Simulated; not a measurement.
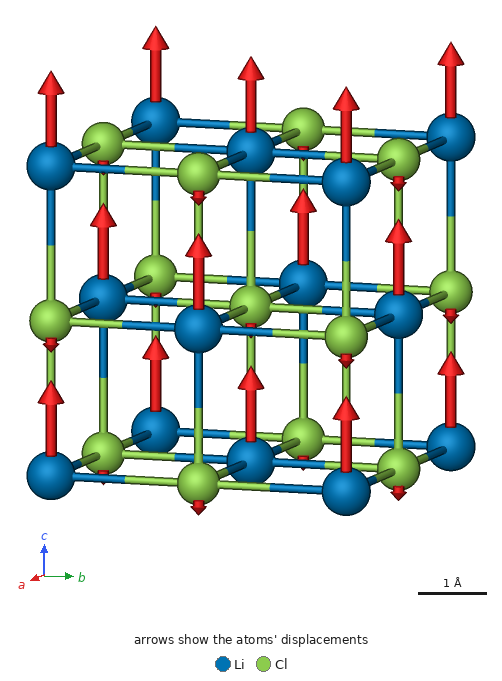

One vibrational mode of crystalline LiCl relaxed at 16 GPa at the zone centre. Displacements are drawn as red arrows; their common scale and sign are arbitrary. The picture is a ball-and-stick view of the conventional cell (4 times the calculation's cell), seen slightly off an axis. Lengths and directions refer to the drawn axes.

The calculation used DFT PBEsol, scalar-relativistic, plane waves, PAW. Settings: plane-wave cutoff 420 eV; k-point mesh 8 × 8 × 8; occupations fixed; target pressure 16 GPa; no spin polarisation.

Frequencies are those without the non-analytic (LO–TO) term.

What mode is this, and where does it lie in the spectrum?

Answer. This is the T₁u mode (triply degenerate; one member of the set is drawn) at 382 cm⁻¹, the only optical level, infrared-active by symmetry. The Li sublattice moves against the Cl sublattice, along c; it stretches the shortest Cl–Li bonds (2.32 Å); the kinetic energy is shared as Li 84 %, Cl 16 %. Its infrared intensity is 15 (D/Å)²/amu for the set. The value is the transverse one; the longitudinal partner lies at 516 cm⁻¹.

The PBEsol phonon run behind this took 25 s on one thread of Arm Neoverse N1. Launch command: `dft run input.yaml --threads 1 --pin off --max-ram 1228MiB --backend cpu --events-out ev --progress --plain --runs-dir out`. The host was shared with other jobs. The program was a development build.
